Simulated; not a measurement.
System: HCl, space group I4mm (No. 107).

The given structure:
```xyz
2
Lattice="-1.4929 1.4929 2.1267 1.4929 -1.4929 2.1267 1.4929 1.4929 -2.1267" Properties=species:S:1:pos:R:3 pbc="T T T"
H     0.0000    0.0000    2.8936
Cl    0.0000    0.0000    4.2011
```

Computed with an electronic-structure code: harmonic phonon frequencies at the zone centre with atoms at rest in the given cell, without the long-range term of polar modes, the three translations left out, imaginary frequencies are negative; plane waves with PAW datasets, Γ-centred k mesh. Level: PBEsol, no spin polarisation.

- wave cutoff: 420 eV
- k mesh: 8×8×8
- occupations: fixed
- pressure: 32 GPa
- phonon method: linear response

Describe the result: the zone-centre optical phonon frequencies (the three acoustic modes are left out).

Two modes are imaginary, the softest at 241.8i cm⁻¹, so the structure is dynamically unstable. The highest mode lies at 2575.6 cm⁻¹ (without the field of polar modes). The optical modes lie at 241.8i (×2), 2575.6 cm⁻¹.

| frequency (cm⁻¹) |
| --- |
| −241.8 |
| −241.8 |
| 2575.6 |

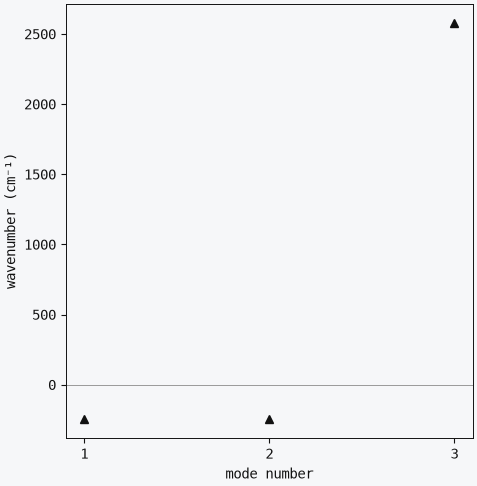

Imaginary frequencies are drawn as negative.

Limits of the calculation: coarse k mesh; response not fully shown to be converged on the k mesh.

Run time: the PBEsol phonon run behind this took 29 s on one thread (processor not recorded). The program was a development build.
